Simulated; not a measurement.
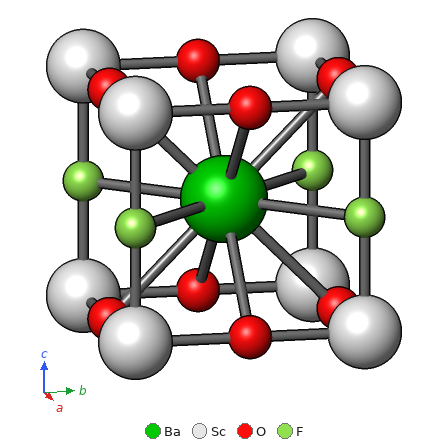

System: BaScO₂F, space group P4/mmm (No. 123). The picture shows the cell.

Input file:
```
crystal:
  lattice:
    - [4.1406648788, 0.0, 0.0]
    - [0.0, 4.1406648788, 0.0]
    - [0.0, 0.0, 4.1279868916]
  atoms:
    - { symbol: Ba, position: [0.5, 0.5, 0.5] }
    - { symbol: Sc, position: [0.0, 0.0, 0.0] }
    - { symbol: O, position: [0.5, 0.0, 0.0] }
    - { symbol: O, position: [0.0, 0.5, 0.0] }
    - { symbol: F, position: [0.0, 0.0, 0.5] }
kpoints:
  mp_grid: { grid: [6, 6, 6] }
hamiltonian:
  xc: pbesol
scf:
  occupations: { method: fixed }
phonons:
  method: dfpt
  dielectric: true
  qpoints: [[0, 0, 0]]
  rigid_motions: translations
```

Launched with:
```bash
dft run input.yaml --threads 4 --pin off --max-ram 5529MiB --backend cpu --events-out ev --progress --plain --runs-dir out
```

Computed with an electronic-structure code: Born effective charges by linear response at the zone centre, in units of the proton charge, Cartesian axes of the given cell; DFT, PBEsol, plane waves, PAW. Level: PBEsol, no spin polarisation.

periodic directions 3; potentials PAW; wave cutoff 420 eV; k mesh 6×6×6.

Predict the mean Born effective charge of each atom. The cases: Ba; Sc; O 1; O 2; F.

The largest in size is that of Sc, 4.19 e, and the charges add up to 0.00 e. O 1 and O 2 are equally anisotropic; for O 1: its diagonal components run from −3.97 to −2.00 e. The Born charge xx, in e, is 2.534 for Ba, 4.791 for Sc, −3.968 for O 1, −2.159 for O 2 and −1.198 for F. The Born charge zz, in e, is 3.189 for Ba, 2.979 for Sc, −2.003 for O 1, −2.003 for O 2 and −2.161 for F.

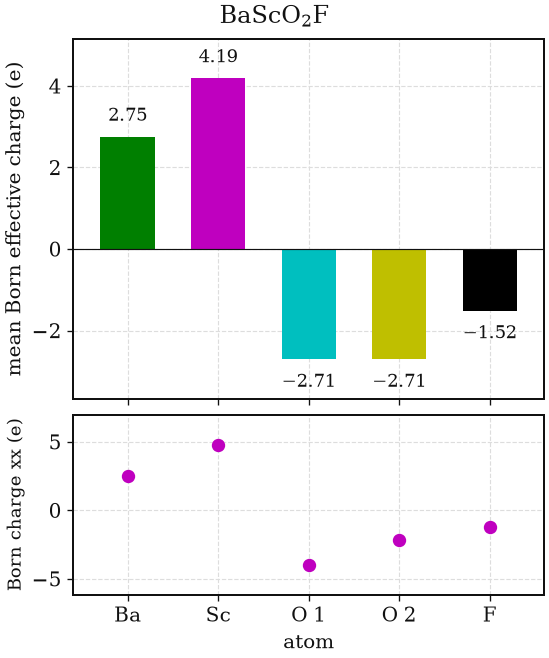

Time and hardware: the PBEsol phonon run behind this took 82 s on 4 threads of Arm Neoverse V1, with a peak memory of 1.3 GiB. The host was shared with other jobs. The program was a development build.
